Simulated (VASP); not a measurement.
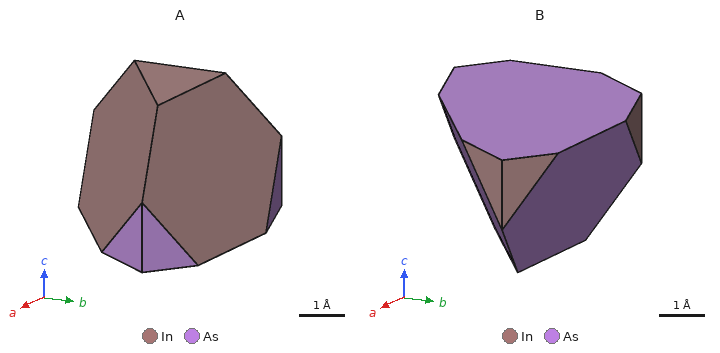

Computed Voronoi cells of the 2 sites of this structure, drawn to one scale and in one orientation; each face has the colour of the neighbour behind it.

InAs, space group P6_3mc (No. 186), a = 4.377 Å, b = 4.377 Å, c = 7.212 Å, α = 90.00°, β = 90.00°, γ = 120.00°

| site | Wyckoff | x | y | z |
| --- | --- | --- | --- | --- |
| In | 2b | 0.3333 | 0.6667 | 0.0009 |
| As | 2b | 0.3333 | 0.6667 | 0.3746 |

Source: the end point of a relaxation with VASP Kohn-Sham DFT of a periodic cell, BLYP with D3, VASP PAW PBE potentials, recommended in VASP.

**Which cell belongs to which site?**

A is As (11 faces above 1 % of the solid angle, 29.9 Å³, mostly facing In); B is In (11 faces above 1 % of the solid angle, 29.9 Å³, mostly facing As).

Timing: the BLYP+D3 cell relaxation behind this (4 atoms in its input) took 4.6 min on one MPI rank of Intel Xeon Platinum 8375C (Ice Lake). Command: `mpirun -np 1 vasp_std > vasp.out`. The host was shared with other jobs.
